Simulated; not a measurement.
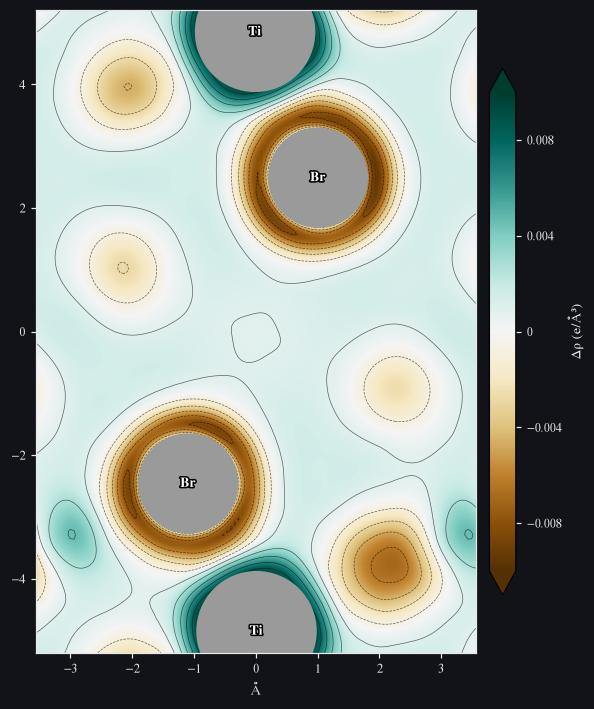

TiBr3: difference of two self-consistent densities at the same geometry, ρ(LDA) − ρ(PBE), on the (011̄) plane of the conventional cell. Grey discs cover the cores, where the PAW densities can't be compared. Cores are masked to 1.0 Å (Ti) and 0.8 Å (Br).

Space group P-1. It comes out metallic at this level (no spin, no Hubbard term), which in such compounds can be an artefact.

Both runs: unnamed code, scalar-relativistic, plane waves and PAW, same cutoff, k-points and PAW files (made with PBE).

**What differs between the two levels of theory?**

Against PBE, and outside the masked cores, the largest gain lies at the edge of the masked core of Ti, and the largest loss, 0.010 e/Å³, lies 1.0 Å from a bromine nucleus.
Bader charges are Ti +1.66 and Br −0.55 e with PBE and Ti +1.59 and Br −0.53 e with LDA.
At this volume the pressure is 0 GPa with PBE and −5 GPa with LDA.

Run times: 45 s (LDA) and 51 s (base cell), on 2 threads of Arm Neoverse V2, on a shared host.
